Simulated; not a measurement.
System: HfO₂, space group Fm-3m (No. 225).

Input of the run:
```
crystal:
  lattice:
    - [0.0, 2.518743408, 2.518743408]
    - [2.518743408, 0.0, 2.518743408]
    - [2.518743408, 2.518743408, 0.0]
  atoms:
    - { symbol: Hf, position: [0.0, 0.0, 0.0] }
    - { symbol: O, position: [0.25, 0.25, 0.25] }
    - { symbol: O, position: [0.75, 0.75, 0.75] }
basis:
  ecutwfc: 420
kpoints:
  mp_grid: { grid: [8, 8, 8] }
hamiltonian:
  xc: pbesol
scf:
  occupations: { method: fixed }
output:
  eigenvalues: true
phonons:
  method: dfpt
  dielectric: true
  rigid_motions: translations
  eigenvectors: true
```

Launched with:
```bash
dft run input.yaml --threads 1 --pin off --max-ram 3072MiB --backend cpu --events-out ev --progress --plain --runs-dir out
```

Computed with an electronic-structure code: harmonic phonon frequencies at the zone centre with atoms at rest in the given cell, without the long-range term of polar modes, the three translations left out, imaginary frequencies are negative; plane waves with PAW datasets, Γ-centred k mesh. Level: PBEsol, no spin polarisation.

wave cutoff 420 eV; k mesh 8×8×8; occupations fixed; pressure 1 GPa; phonon method linear response.

Predict the zone-centre optical phonon frequencies (the three acoustic modes are left out).

No frequency is imaginary, so the structure is stable to these displacements (zone-boundary modes weren't tested here). The highest mode lies at 583.2 cm⁻¹ (without the field of polar modes). The optical modes lie at 239.8 (×3), 583.2 (×3) cm⁻¹.

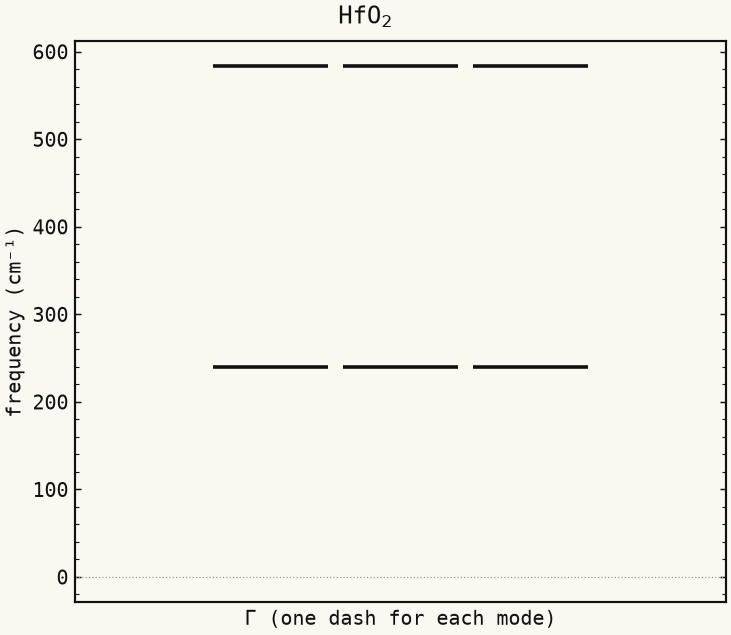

The PBEsol phonon run behind this took 12 s of wall time on one thread of AMD EPYC 9R45 (Zen 5), with a peak memory of 0.65 GiB. The host was shared, so the time is rough. The program was a development build.
